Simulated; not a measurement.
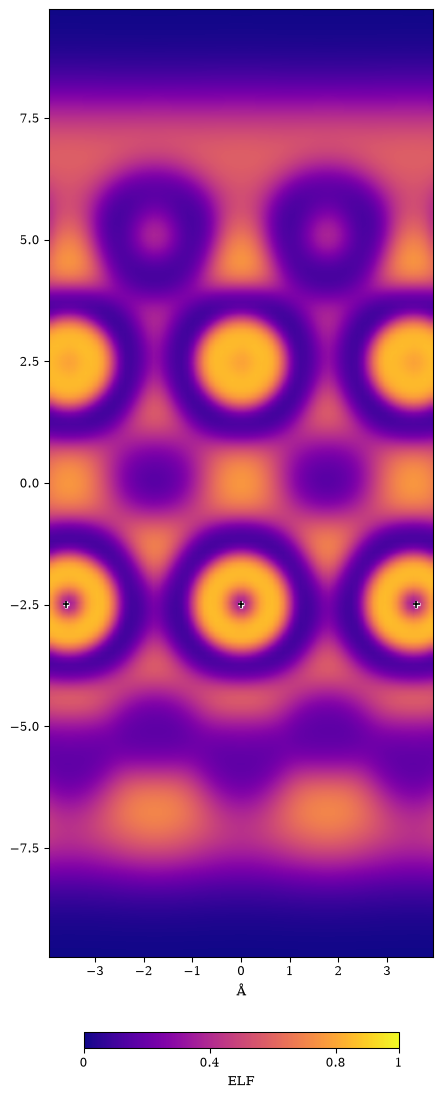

The ELF on a plane through atoms (crosses mark nuclei in the plane).

Computed with DFT PBEsol, scalar-relativistic, plane waves, PAW.

Candidates:
A. SnGe7, a = 5.79 Å, b = 5.79 Å, c = 5.79 Å, α = 90.00°, β = 90.00°, γ = 90.00°. Space group P-43m; a generated structure, not necessarily the stable one.
B. YB6, a = 4.08 Å, b = 4.08 Å, c = 4.08 Å, α = 90.00°, β = 90.00°, γ = 90.00°. Space group Pm-3m; computed without spin polarisation.
C. Y (slab), a = 3.60 Å, b = 6.64 Å, c = 26.34 Å, α = 90.00°, β = 90.00°, γ = 105.71°. 

**Which system is this?**

Candidate C: Y on the (010) plane of the calculation cell, a cut from vacuum to vacuum, which holds Y. Y–Y (3.60 Å): the ELF is about 0.25 at the midpoint; no shared electron pair shows on this line.

Timing: 3 timed runs behind this (inputs of 7 to 10 atoms) needed 5 s to 9.4 min of wall time each, on 1 to 4 threads of AMD EPYC 7R43 (Zen 3) or Arm Neoverse V2. The hosts were shared with other jobs. The program was a development build.
